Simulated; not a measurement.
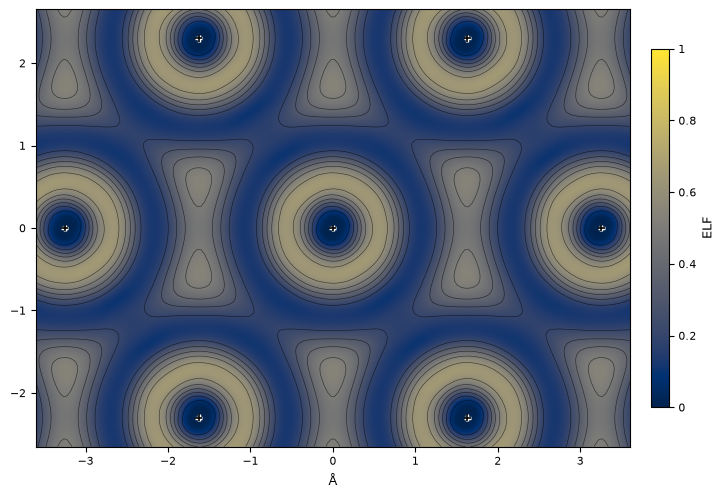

The electron localisation function on a plane through atoms (crosses mark nuclei in the plane).

The calculation used DFT PBE, scalar-relativistic, plane waves, PAW.

Candidates:
A. Ti, a = 3.26 Å, b = 3.26 Å, c = 3.26 Å, α = 90.00°, β = 90.00°, γ = 90.00°. Space group Im-3m; computed without spin polarisation.
B. GaN, a = 3.22 Å, b = 3.22 Å, c = 5.24 Å, α = 90.00°, β = 90.00°, γ = 120.00°. Space group P6₃mc; a cell that goes back to a database of computed crystals (as listed there, or changed since), not necessarily the ambient phase.
C. W, a = 4.04 Å, b = 4.04 Å, c = 4.04 Å, α = 90.00°, β = 90.00°, γ = 90.00°. Space group Fm-3m.

Which system is this?

Candidate A: Ti on the (011̄) plane of the conventional cell, which holds Ti. Ti–Ti (2.82 Å): the ELF is about 0.15 at the midpoint; no localised pair shows between them.

Cost: 3 timed runs behind this (PBE cell relaxation) took 4.5 to 63 s of wall time each, on 1 to 2 threads of Arm Neoverse V1 or Arm Neoverse V2. The hosts were shared, and the program was a development build.
